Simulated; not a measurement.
Structure data:

```cif
data_structure
_symmetry_space_group_name_H-M 'R -3 m :H'
_symmetry_Int_Tables_number 166
_cell_length_a 2.3925
_cell_length_b 2.3925
_cell_length_c 26.1901
_cell_angle_alpha 90.000
_cell_angle_beta 90.000
_cell_angle_gamma 120.000
_cell_volume 129.83
loop_
_atom_site_label
_atom_site_type_symbol
_atom_site_symmetry_multiplicity
_atom_site_Wyckoff_symbol
_atom_site_fract_x
_atom_site_fract_y
_atom_site_fract_z
_atom_site_occupancy
C1 C 6 c 0.66667 0.33333 0.25079 1
C2 C 6 c 0.00000 0.00000 0.25079 1
```

### Before looking at a picture, describe the arrangement of atoms.

The element is carbon. Its lattice is rhombohedral (trigonal R), its space group R-3m (No. 166). The cell holds twelve atoms. Each C has three C in a trigonal planar arrangement at 1.38 Å. The contacts within bonding distance build C layers parallel to (001).

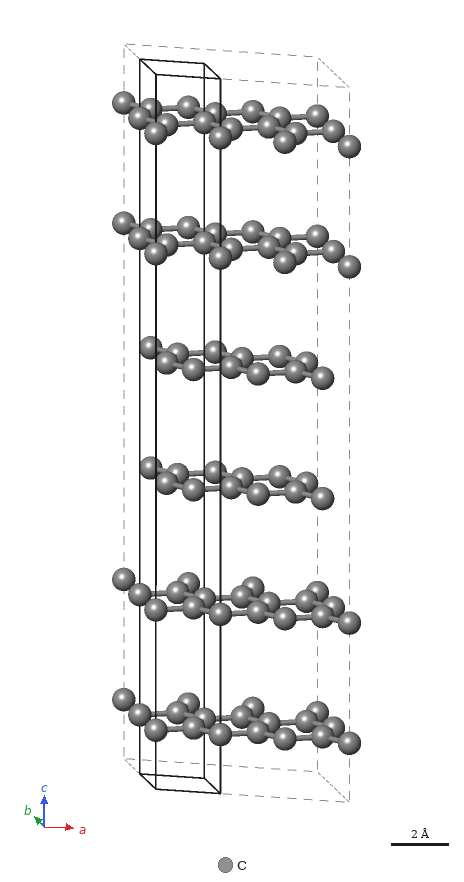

Ball-and-stick model, viewed slightly off an axis. The drawing covers 3×2×1 cells, and the solid lines enclose one conventional unit cell. Colours: carbon grey.

The structure comes from a structure listed in the Materials Project. Later steps of the study changed the cell or its atoms. An electronic-structure calculation with the program was run on it.

At this level of theory the cell isn't at rest (compressed, at 22 GPa), so its distances can differ from those at equilibrium, the more so the softer the solid.

Run time: the run behind this (12 atoms in its input, 2 SCF iterations) needed 3.2 min (wall time) on one thread of AMD EPYC 9R45 (Zen 5), with a peak memory of 0.56 GiB. The command was `dft run input.yaml --threads 1 --pin off --max-ram 2560MiB --backend cpu --events-out ev --progress --plain --runs-dir out`. The host was shared, so the time is rough. The program was a development build.
